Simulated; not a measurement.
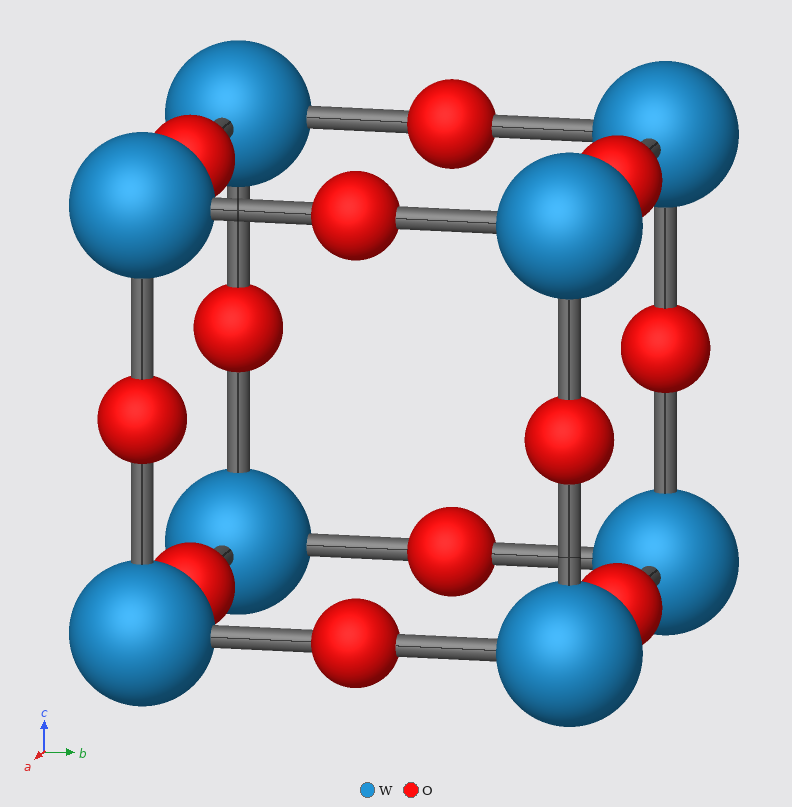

This ball-and-stick model is shown slightly off an axis. The conventional unit cell is drawn as a box.

Cell constants: a = 3.83 Å, b = 3.83 Å, c = 3.83 Å, α = 90.00°, β = 90.00°, γ = 90.00°.

Treated as bonds: O–W up to 2.41 Å (cut-off distances).

Question: What is the chemical formula?

Answer: WO3. The cell holds 1 W, 3 O, counting shared atoms by their share.

Question: What is the name of this structure type?

Answer: ReO₃ type.

Question: What lies around O?

Answer: Two W in a linear arrangement at about 1.9 Å.

Question: How do the bonded atoms link up through the crystal?

Answer: The bonds build a three-dimensional framework.

Its origin is a structure listed in the Materials Project. Earlier steps of the study, as a rule a relaxation of our own, may have changed the cell and positions, so they can lie some per cent off the listed ones. It went into a calculation with the program.

Timing: a run of the PBE+U single point behind this (32 atoms in its input) took 17 s on 4 threads of Arm Neoverse N1, with a peak memory of 1.6 GiB. The host was shared with other jobs. The program was a development build.
